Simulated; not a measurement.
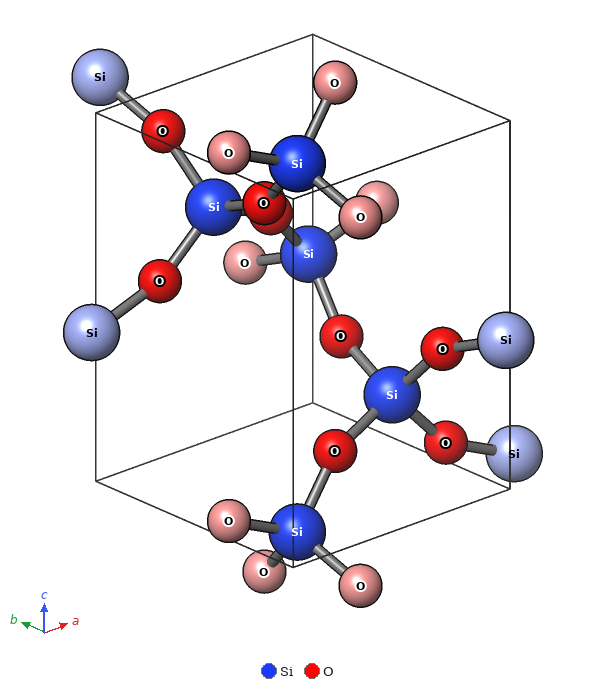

Structure drawing (ball-and-stick), viewed from a general direction. The parallelepiped is the conventional unit cell. Bonded neighbours in the next cells are drawn too, in fainter colours.

SiO$_{2}$, space group P4_32_12 (No. 96), a = 5.18 Å, b = 5.18 Å, c = 7.09 Å, α = 90.00°, β = 90.00°, γ = 90.00°.

Theory: DFT PBEsol, scalar-relativistic, plane waves, PAW. Numerical settings: 420 eV cutoff, a 6×6×4 k-point grid, Gaussian smearing of 0.02 eV, no spin polarisation.

Predict the gap.

An insulator at this level, with a gap of 5.47 eV.

Would the cell expand or shrink if it could?

The computed pressure is -0.9 GPa (stretched: it would shrink).

The structure was taken from a structure listed in the Materials Project. The cell was then strained or its atoms displaced on purpose. It went into a calculation with the program.

The run behind this (12 atoms in its input, 3 SCF iterations) took 53 s on 2 threads of Arm Neoverse V1, with a peak memory of 0.48 GiB. The host was shared, and the program was a development build.
